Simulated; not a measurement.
System: PIr₂, space group Fm-3m (No. 225).

The given structure:
```
CELL_PARAMETERS angstrom
2.76634 2.76634 0.00000
-2.76634 2.76634 0.00000
0.00000 0.00000 5.53268
ATOMIC_POSITIONS crystal
P 0.00000 0.00000 0.00000
P 0.50000 0.50000 0.50000
Ir 0.00000 0.50000 0.75000
Ir 0.50000 0.00000 0.75000
Ir 0.50000 0.00000 0.25000
Ir 0.00000 0.50000 0.25000
```

How it was computed, with an electronic-structure code: energy, stress and cell of a relaxed crystal along a series of strains, atoms and what the cell freedom names relaxed within the symmetry; plane waves with PAW datasets, Γ-centred k mesh; energies extrapolated to zero smearing. Level: PBEsol, no spin polarisation.

```
       setting                              value
   wave cutoff                             420 eV
        k mesh                            10×10×6
   occupations                           Gaussian
smearing width                             0.1 eV
   strain kind  stretch along c with a and b held
  cell freedom        cell held, only c stretched
```

Describe the result: the energy change against strain. The strain takes the values −4.5, −3.0, −1.5, 0.0, 1.5, 3.0, 4.5 %.

The energy rises on both sides of the starting structure, which is therefore the lowest of these points. The energy change is 62.35 meV/atom at strain −4.5 % and 49.42 meV/atom at 4.5 %; the lowest computed point is at strain 0.0 % (0.00 meV/atom). The solid is metallic at every point.

```csv
strain (%),energy change (meV/atom)
-4.5,62.35
-3.0,25.90
-1.5,5.83
0.0,0.00
1.5,6.46
3.0,23.42
4.5,49.42
```

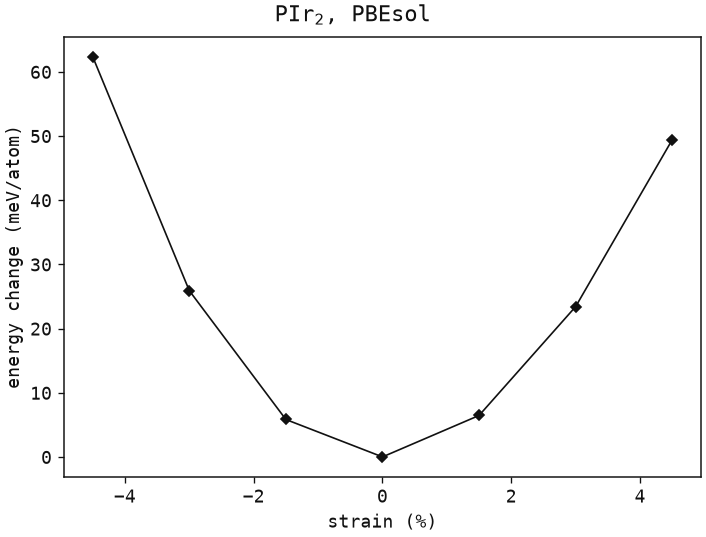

Caveats: given cell holds a small stress on this mesh.

Time and hardware: 7 timed runs behind this (PBEsol single point; inputs of 6 atoms) needed 7.5 to 9.3 s of wall time each (median 7.6 s), on one thread of Intel Xeon 6975P-C (Granite Rapids). Launch command: `dft run input.yaml --threads 1 --pin off --max-ram 2560MiB --backend cpu --events-out ev --progress --plain --runs-dir out`. The hosts were shared with other jobs. The program was a development build.
